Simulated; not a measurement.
Run report: W4HS8, single-point calculation (part 1 of 2)

W4HS8 (slab, 13 atoms in the cell), computed with DFT PBE+D3(BJ), scalar-relativistic, plane waves, PAW, spin-polarised.

The structure derives from an entry of the Crystallography Open Database. It belongs to a series of runs on one base structure; here: the whole at its places in the relaxed adsorbed structure. Figures and captions count atoms from 1; the log counts them from 0 in places.

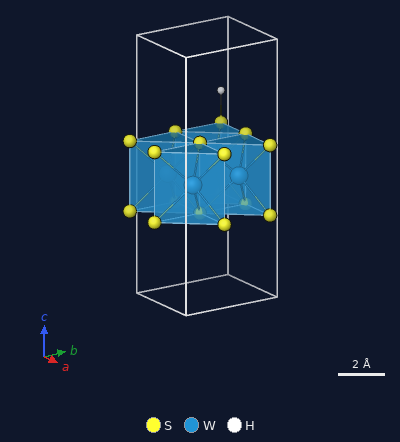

Figure 1. The input geometry (polyhedral view of the cell of the calculation, with the vacuum cut short, seen slightly off an axis; polyhedra are completed across the faces of the cell).

Results in brief:

```csv
quantity,value
outcome,converged
electrons treated,105
free energy,−48783.2830 eV
"work function, top face",3.71 eV
"work function, bottom face",4.28 eV
Fermi energy,0.927 eV
gap on the k-point mesh,none (metallic)
net moment of the cell,0.56 μB
integrated absolute moment,0.58 μB
work function (upper face),3.71 eV
largest force (length of the vector),0.577 eV/Å
hardware,"4 threads of AMD EPYC (Zen 5), 64 GiB of memory available, shared host"
wall time,5.1 s (CPU time 19 s)
peak memory,1.5 GiB
```

Notes:

The program warns: no lower state was ruled out. Spin–orbit coupling is left out, which matters for W.

Input:
```yaml
crystal:
  lattice:
    - [6.3144062686, 0.0, 0.0]
    - [-3.1572031343, 5.4684362384, 0.0]
    - [0.0, 0.0, 21.1452666289]
  atoms:
    - { symbol: S, position: [0.6666666667, 0.3333333333, 0.3783352624] }
    - { symbol: S, position: [0.6666666667, 0.8333333333, 0.3783352624] }
    - { symbol: S, position: [0.1666666667, 0.3333333333, 0.3783352624] }
    - { symbol: S, position: [0.1666666667, 0.8333333333, 0.3783352624], spin: 0.03 }
    - { symbol: W, position: [0.3308722761, 0.1617445521, 0.4535487675], spin: 0.1 }
    - { symbol: W, position: [0.3308722761, 0.6691277239, 0.4535487675], spin: 0.1 }
    - { symbol: W, position: [0.8333333333, 0.1666666667, 0.4530248622], spin: 0.02 }
    - { symbol: W, position: [0.8382554479, 0.6691277239, 0.4535487675], spin: 0.1 }
    - { symbol: S, position: [0.6673704042, 0.3326295958, 0.5282704914], spin: 0.03 }
    - { symbol: S, position: [0.6673704042, 0.8347408084, 0.5282704914], spin: 0.03 }
    - { symbol: S, position: [0.1652591916, 0.3326295958, 0.5282704914], spin: 0.03 }
    - { symbol: S, position: [0.1666666667, 0.8333333333, 0.527691463], spin: 0.04 }
    - { symbol: H, position: [0.1666666667, 0.8333333333, 0.5963553594], spin: 0.11 }
basis:
  ecutwfc: 420
kpoints:
  mp_grid: { grid: [3, 3, 1] }
hamiltonian:
  xc: pbe
  dispersion: d3bj
scf:
  occupations: { method: gaussian, width: 0.05 }
output:
  forces: true
  eigenvalues: true
  populations: true
  write_density: true
  volumetric_format: npy
magnetization:
  spin_polarized: true
efield:
  axis: 3
  dipole_correction: true
  ramp_width: 0.04
```

Run as:
```bash
dft run input.yaml --threads 4 --pin off --max-ram 10240MiB --backend cpu --events-out ev --progress --plain --runs-dir out
```

What the program printed:
```
Engine: dft, x86_64-unknown-linux-gnu
Pseudopotentials: kind: paw
Pseudopotential: S, paw, valence charge 6, recommended cutoff 420 eV (normal), S.paw
Pseudopotential: W, paw, valence charge 14, recommended cutoff 420 eV (normal), W.paw
Pseudopotential: H, paw, valence charge 1, recommended cutoff 420 eV (normal), H.paw
Functional definition: PBE
  parameter kappa = 0.804
  parameter beta = 0.06672455060314922
  exchange = pbe_x(kappa = kappa, mu = beta*pi^2/3)
  correlation = pbe_c(beta = beta)
Crystal: 13 atoms, lattice volume = 730.145 Å³
Basis set: ecut = 420 eV, 14291 PW (Γ), exchange–correlation on 90×90×288 points (8 copies of the dense FFT grid, shifted against one another)
Bands: 66, of which v1, the nominal top of the filled ones, is band 53 counted from 1 (52 counted from 0)
Symmetry: 6 space group operations
k-points: 3 of 9 (time reversal used)
Non-local potential: S, projectors of the file, l = 0: 2, l = 1: 2, l = 2: 2
Non-local potential: W, projectors of the file, l = 0: 3, l = 1: 2, l = 2: 2, l = 3: 1
Non-local potential: H, projectors of the file, l = 0: 2, l = 1: 1
PAW form: soft (Blöchl's): semilocal exchange-correlation on the pseudo side does not see the compensation charge
PAW one-centre angular grid: S, 110 points (default); XC on 64 Gauss nodes
PAW one-centre angular grid: W, 590 points (default); XC on 64 Gauss nodes
PAW one-centre angular grid: H, 110 points (default); XC on 64 Gauss nodes
Initial density: superposition of atomic densities (neutral atoms: chi_scale 0, normalization atom)
Starting moments: Σ|m| = 0.59 μB on 10 of 13 sites
Initial wavefunctions: pseudopotential atomic-orbital guess
Functional: x = pbe(κ = 0.804, μ = 0.2195149727645171), c = pbe(β = 0.06672455060314922)
SCF iter   1: F=—  HF=-48781.556195 eV  |F-HF|=—  |Δ(HF+E_count)|=         —  Δρ=1.25e-2 (↑1.25e-2 ↓1.25e-2)  dr2=6.89e0  dr2_m=4.48e-3  M=0.522 μB ∫|m|=0.528 μB  β_m=1.00  ethr=3.10e-3  p=0.000 e·Å  D=5.66e-8 V/Å  ΔV_dip=-0.00 eV  dr2_dipole=4.14e-1  V_vac-E_F(+/−)=4.64/4.64 eV  ⟨swp⟩=11.8  Hψ=1989  notcnv=0
Mixer restart at iter 1: flushing history
efield: sawtooth ramp at fractional position 0.9673 (placed from the atoms, in the widest stretch of the axis that holds none; the zero of the levels goes with the place), width 0.0400; the density the first Hamiltonian is built on has a dipole p = 0.000 e·Å; the dipole correction subtracts the counter field D = 5.66e-8 V/Å, which shifts the + side's vacuum level by -0.00 eV against the − side's; the planar-averaged density in the ramp window peaks in size at 1.3e-6 e/Å³
preconditioner: auto → LDOS  [metal: Δε(μ)=0.042 eV  Ē_g=8.832 eV  σ=0.050 eV  W_gap=0.45  n_scr=78 (ndim 8)  ℏωp=11.7 eV  f_vac=0.661  D(μ)=9.58/eV (n_scr^D=52)]
spin=Collinear: LDOS preconditioning applied to the charge; magnetization (m = ρ↑ − ρ↓) channel mixes plain (no charge-response kernel on spin).
SCF iter   2: F=—  HF=-48782.103715 eV  |F-HF|=—  |Δ(HF+E_count)|=   5.48e-1  Δρ=7.99e-3 (↑7.99e-3 ↓7.99e-3)  dr2=2.65e0  dr2_m=6.32e-4  M=0.553 μB ∫|m|=0.566 μB  β_m=0.86  ethr=3.10e-3  p=-0.006 e·Å  D=-1.43e-3 V/Å  ΔV_dip=0.03 eV  dr2_dipole=2.57e-1  V_vac-E_F(+/−)=4.41/4.38 eV  ⟨swp⟩=2.0  Hψ=634  notcnv=0  defer=24  κ⁻¹=1.0e0(r=1)
preconditioner: auto → Resta (q_TF=auto, 1.975 Å⁻¹)  ε∞=2.8  [insulator: Δε(μ)=0.121 eV  Ē_g=8.694 eV  σ=0.050 eV  W_gap=0.82  n_scr=78 (ndim 8)  ℏωp=11.7 eV  f_vac=0.662  D(μ)=5.02/eV (n_scr^D=6)  ε∞_Penn≈2.8  vacuum switching on, ρ_ref=5.5e-3 e/Å³]
spin=Collinear: Resta preconditioning applied to the charge; magnetization (m = ρ↑ − ρ↓) channel mixes plain (no charge-response kernel on spin).
density mixer auto → broyden: gapped, with many states about μ (density of states about μ 0.53 of a free-electron gas's, 78 screened modes)
SCF iter   3: F=—  HF=-48783.008007 eV  |F-HF|=—  |Δ(HF+E_count)|=   9.04e-1  Δρ=3.37e-3 (↑3.37e-3 ↓3.34e-3)  dr2=2.46e-1  dr2_m=4.74e-4  M=0.556 μB ∫|m|=0.588 μB  β_m=1.00  ethr=2.53e-3  p=0.098 e·Å  D=2.43e-2 V/Å  ΔV_dip=-0.51 eV  dr2_dipole=3.49e-3  V_vac-E_F(+/−)=3.91/4.43 eV  ⟨swp⟩=3.0  Hψ=667  notcnv=0  defer=24  κ⁻¹=6.0e-2(r=2)
SCF iter   4: F=—  HF=-48783.087709 eV  |F-HF|=—  |Δ(HF+E_count)|=   7.97e-2  Δρ=2.45e-3 (↑2.44e-3 ↓2.45e-3)  dr2=1.11e-1  dr2_m=6.50e-6  M=0.556 μB ∫|m|=0.583 μB  β_m=1.00  ethr=2.35e-4  p=0.090 e·Å  D=2.23e-2 V/Å  ΔV_dip=-0.47 eV  dr2_dipole=1.45e-6  V_vac-E_F(+/−)=3.92/4.39 eV  ⟨swp⟩=2.5  Hψ=644  notcnv=0  defer=30  κ⁻¹=5.6e-3(r=3)
SCF iter   5: F=—  HF=-48783.280205 eV  |F-HF|=—  |Δ(HF+E_count)|=   1.92e-1  Δρ=5.10e-4 (↑5.10e-4 ↓4.93e-4)  dr2=9.52e-3  dr2_m=2.08e-5  M=0.556 μB ∫|m|=0.584 μB  β_m=1.00  ethr=1.06e-4  p=0.095 e·Å  D=2.36e-2 V/Å  ΔV_dip=-0.50 eV  dr2_dipole=5.58e-5  V_vac-E_F(+/−)=3.80/4.30 eV  ⟨swp⟩=2.0  Hψ=626  notcnv=0  defer=30  κ⁻¹=2.2e-4(r=4)
SCF iter   6: F=—  HF=-48783.282419 eV  |F-HF|=—  |Δ(HF+E_count)|=   2.21e-3  Δρ=1.95e-4 (↑1.95e-4 ↓1.85e-4)  dr2=1.22e-3  dr2_m=9.90e-6  M=0.556 μB ∫|m|=0.583 μB  β_m=1.00  ethr=9.07e-6  p=0.104 e·Å  D=2.59e-2 V/Å  ΔV_dip=-0.55 eV  dr2_dipole=1.36e-5  V_vac-E_F(+/−)=3.75/4.30 eV  ⟨swp⟩=2.0  Hψ=615  notcnv=0  defer=30  κ⁻¹=8.0e-5(r=5)
SCF iter   7: F=—  HF=-48783.282395 eV  |F-HF|=—  |Δ(HF+E_count)|=   2.38e-5  Δρ=1.26e-4 (↑1.26e-4 ↓1.20e-4)  dr2=3.30e-4  dr2_m=1.51e-6  M=0.556 μB ∫|m|=0.583 μB  β_m=1.00  ethr=1.17e-6  p=0.107 e·Å  D=2.64e-2 V/Å  ΔV_dip=-0.56 eV  dr2_dipole=9.25e-7  V_vac-E_F(+/−)=3.73/4.29 eV  ⟨swp⟩=2.0  Hψ=567  notcnv=0  defer=30  κ⁻¹=3.9e-5(r=6)
SCF iter   8: F=—  HF=-48783.282914 eV  |F-HF|=—  |Δ(HF+E_count)|=   5.19e-4  Δρ=5.30e-5 (↑5.09e-5 ↓5.30e-5)  dr2=7.21e-5  dr2_m=2.42e-7  M=0.556 μB ∫|m|=0.583 μB  β_m=1.00  ethr=3.14e-7  p=0.108 e·Å  D=2.67e-2 V/Å  ΔV_dip=-0.57 eV  dr2_dipole=5.12e-7  V_vac-E_F(+/−)=3.72/4.28 eV  ⟨swp⟩=2.0  Hψ=592  notcnv=0  defer=30  κ⁻¹=2.9e-6(r=7)
SCF iter   9: F=—  HF=-48783.283021 eV  |F-HF|=—  |Δ(HF+E_count)|=   1.07e-4  Δρ=1.98e-5 (↑1.90e-5 ↓1.98e-5)  dr2=9.92e-6  dr2_m=1.66e-7  M=0.556 μB ∫|m|=0.583 μB  β_m=1.00  ethr=6.87e-8  p=0.108 e·Å  D=2.68e-2 V/Å  ΔV_dip=-0.57 eV  dr2_dipole=1.10e-7  V_vac-E_F(+/−)=3.71/4.28 eV  ⟨swp⟩=2.2  Hψ=601  notcnv=0  defer=30  κ⁻¹=6.3e-7(r=8)
SCF iter  10: F=—  HF=-48783.283031 eV  |F-HF|=—  |Δ(HF+E_count)|=   1.05e-5  Δρ=7.56e-6 (↑7.56e-6 ↓7.24e-6)  dr2=1.83e-6  dr2_m=8.02e-9  M=0.556 μB ∫|m|=0.583 μB  β_m=1.00  ethr=9.45e-9  p=0.109 e·Å  D=2.69e-2 V/Å  ΔV_dip=-0.57 eV  dr2_dipole=2.65e-9  V_vac-E_F(+/−)=3.71/4.28 eV  ⟨swp⟩=2.0  Hψ=613  notcnv=0  defer=30  κ⁻¹=1.4e-7(r=8)
SCF iter  11: F=—  HF=-48783.283032 eV  |F-HF|=—  |Δ(HF+E_count)|=   1.04e-6  Δρ=3.47e-6 (↑3.18e-6 ↓3.47e-6)  dr2=2.41e-7  dr2_m=4.89e-9  M=0.556 μB ∫|m|=0.583 μB  β_m=1.00  ethr=1.74e-9  p=0.109 e·Å  D=2.69e-2 V/Å  ΔV_dip=-0.57 eV  dr2_dipole=5.59e-10  V_vac-E_F(+/−)=3.71/4.28 eV  ⟨swp⟩=2.2  Hψ=616  notcnv=0  defer=30  κ⁻¹=1.5e-6(r=8)
SCF iter  12: F=—  HF=-48783.283033 eV  |F-HF|=—  |Δ(HF+E_count)|=   2.14e-7  Δρ=1.32e-6 (↑1.26e-6 ↓1.32e-6)  dr2=3.96e-8  dr2_m=3.34e-10  M=0.556 μB ∫|m|=0.583 μB  β_m=1.00  ethr=2.30e-10  p=0.109 e·Å  D=2.69e-2 V/Å  ΔV_dip=-0.57 eV  dr2_dipole=1.50e-12  V_vac-E_F(+/−)=3.71/4.28 eV  ⟨swp⟩=2.0  Hψ=613  notcnv=0  defer=30  κ⁻¹=2.3e-7(r=8)
SCF iter  13: F=—  HF=-48783.283033 eV  |F-HF|=—  |Δ(HF+E_count)|=   4.14e-8  Δρ=7.26e-7 (↑7.26e-7 ↓6.61e-7)  dr2=1.47e-8  dr2_m=1.19e-10  M=0.556 μB ∫|m|=0.583 μB  β_m=1.00  ethr=3.77e-11  p=0.109 e·Å  D=2.69e-2 V/Å  ΔV_dip=-0.57 eV  dr2_dipole=2.33e-11  V_vac-E_F(+/−)=3.71/4.28 eV  ⟨swp⟩=15.0  Hψ=1879  notcnv=0  κ⁻¹=1.3e-6(r=8)
SCF iter  14: F=-48783.283033 eV  HF=-48783.283033 eV  |F-HF|=2.18e-11  |Δ(HF+E_count)|=   4.40e-9  Δρ=3.01e-7 (↑2.68e-7 ↓3.01e-7)  dr2=2.60e-9  dr2_m=3.81e-11  M=0.556 μB ∫|m|=0.583 μB  ethr=1.40e-11  p=0.109 e·Å  D=2.69e-2 V/Å  ΔV_dip=-0.57 eV  dr2_dipole=1.19e-12  V_vac-E_F(+/−)=3.71/4.28 eV  ⟨swp⟩=3.2  Hψ=934  notcnv=0
SCF 1 converged in 14 iterations: F = -48783.283033 eV  dr2 = 2.60e-9
  greatest PAW one-centre occupation: 1.000 electrons in one spin orbital (limit 2), on the W atom at site 6 (counted from 0), in its partial waves of l = 0
```

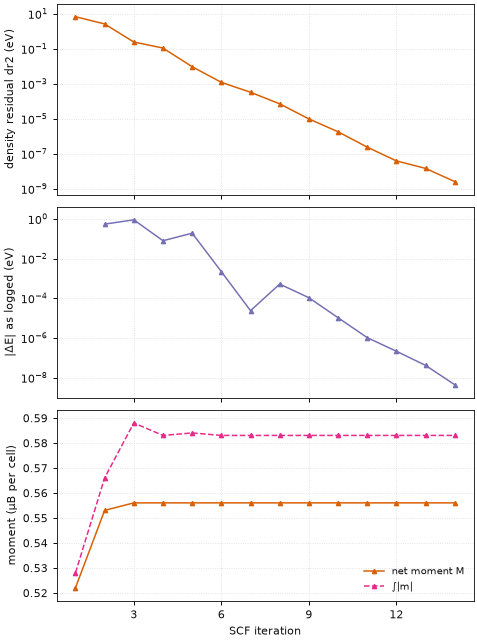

Figure 2. Convergence of the self-consistent field: density residual dr2, size of the energy change and magnetic moment against the SCF iteration. The residual falls at every step. The net moment stays at 0.6 μB per cell.

```
this state was not tested for a lower state beside it, because the mixer in use, unlike msr1, does not test its closes by its own steps (another_mixer; see scf.mixing.algorithm and scf.lower_state_search)
SCF converged after 14 iterations
Magnetization: 0.5555 μB (52.7778 up, 52.2222 down)
Absolute magnetization: 0.5828 μB (∫|ρ↑−ρ↓|, with the PAW one-centre terms)
Spin contamination: 0.0021 ħ² per cell (⟨S²⟩ above its minimum at these occupations)
Per-site moments (μB) at R_I (Å): [(0.002465483344070743, 0.9948805524515194), (0.0024654833440707073, 0.9948805524515191), (0.002465483344070747, 0.9948805524515189), (0.014953103836110607, 0.9895396562298746), (0.050492732831725715, 0.983372257099086), (0.050492732831725624, 0.983372257099086), (0.01180948329527443, 0.9948805524515189), (0.05049273283172568, 0.9833722570990863), (0.016349799057491128, 0.9956734716478562), (0.01634979905749115, 0.995673471647856), (0.016349799057491145, 0.9956734716478557), (0.01906499294397357, 0.5989155138273304), (0.053673802879143764, 0.5989155138273304)]
Free energy (F): -48783.283033 eV
Harris-Foulkes:  -48783.283033 eV  (|F-HF|=2.18e-11)
Internal energy: -48783.277143 eV  (E = F + TS)
E sigma→0 (E₀):  -48783.280088 eV
Entropy (-TS):   -0.005890 eV (-0.453 meV/atom)
Fermi energy:    0.926712 eV
Dipole field:    D = 0.026946 V/Å  (p = 0.108729 e·Å, saw-weighted, corrected)
Work function:   Φ+ = 3.7068 eV   Φ− = 4.2766 eV
```
